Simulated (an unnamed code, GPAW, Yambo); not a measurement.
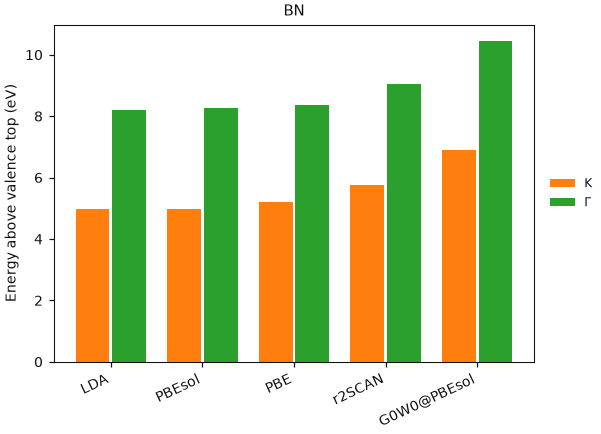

Lowest conduction level at each named k point, counted from the valence-band top at Γ, by several methods on one cell of wurtzite BN, space group P6_3mc (No. 186), 4 atoms in the cell; a = 2.554 Å, c = 4.227 Å (hexagonal axes). All runs are without spin-orbit coupling and carry no moments.

| method | program | K (eV) | Γ (eV) |
| --- | --- | --- | --- |
| LDA | unnamed code | 4.98 | 8.19 |
| PBEsol | unnamed code | 4.99 | 8.28 |
| PBE | unnamed code | 5.21 | 8.35 |
| r2SCAN | unnamed code | 5.76 | 9.06 |
| G0W0@PBEsol | Yambo | 6.89 | 10.46 |

Estimate the G0W0@PBE values. It was run as: PBE, GPAW PAW data sets (gpaw-data 1.2.1), 6×6×4 k mesh, 600 eV cutoff, Fermi-Dirac smearing of 0.001 eV (GPAW), G0W0 with response cutoff 100 eV, frequency model plasmon pole and response bands 54, extrapolated in the response cutoff.

Answer. It starts from PBE, whose row gives 5.21 eV at K in another program. G0W0@PBE gives 6.62 eV at K and 10.23 eV at Γ, which is +1.41 eV from PBE at K.

How do the methods rank at K?

Answer. From low to high: LDA 4.98, PBEsol 4.99, PBE 5.21, r2SCAN 5.76, G0W0@PBE 6.62, G0W0@PBEsol 6.89 eV. Too close to rank are LDA against PBEsol (different potentials and cutoffs).

Do the methods agree on which of these conduction levels is lowest?

Answer. Yes: all put it at K.

Settings. LDA: JTH PAW LDA, 12×12×6 k mesh, 1350 eV cutoff, Fermi-Dirac smearing of 0.025 eV (unnamed code). PBEsol: unnamed-code PAW, 12×12×6 k mesh, 420 eV cutoff, Fermi-Dirac smearing of 0.05 eV (unnamed code). PBE: unnamed-code PAW, 12×12×6 k mesh, 420 eV cutoff, Fermi-Dirac smearing of 0.05 eV (unnamed code). r2SCAN: unnamed-code PAW, 12×12×6 k mesh, 500 eV cutoff, Fermi-Dirac smearing of 0.05 eV (unnamed code). G0W0@PBEsol: PBEsol, PseudoDojo 0.4.1 SR PBEsol standard, 6×6×4 k mesh, 1143 eV cutoff, fixed occupations (Yambo), G0W0 with frequency dependence of W plasmon pole, bands in the response 108, bands in the self-energy 108, cutoff of the response matrix 18 Ry and cutoff of exchange and Vxc 84 Ry.

These are six of the 17 methods that were run on this cell. The runs come from different programs and meshes, which adds differences of its own. The usual form of BN is layered hexagonal. LDA, GGA and most meta-GGA functionals understate gaps. PBEsol and r2SCAN: the PAW data sets were made with another functional. G0W0@PBE and G0W0@PBEsol: the k mesh is coarse, so the values aren't converged. G0W0@PBE: the quasiparticle gap is taken among the few k points that were corrected. G0W0@PBE: the long-wavelength limit can be off by a per cent or two. The GW runs differ in bands or cutoffs. The GW values that aren't extrapolated fall short of the basis limit.

Time and hardware (inputs of 4 atoms): PBEsol single point in the unnamed code, 0.42 s on 2 threads; PBE single point in the unnamed code, 1.1 s on 2 threads; r2SCAN band structure in the unnamed code, 5.9 s on one thread. The times give a sense of scale, and aren't a controlled comparison. The hosts were shared, so the times are rough. The unnamed code was a development build.
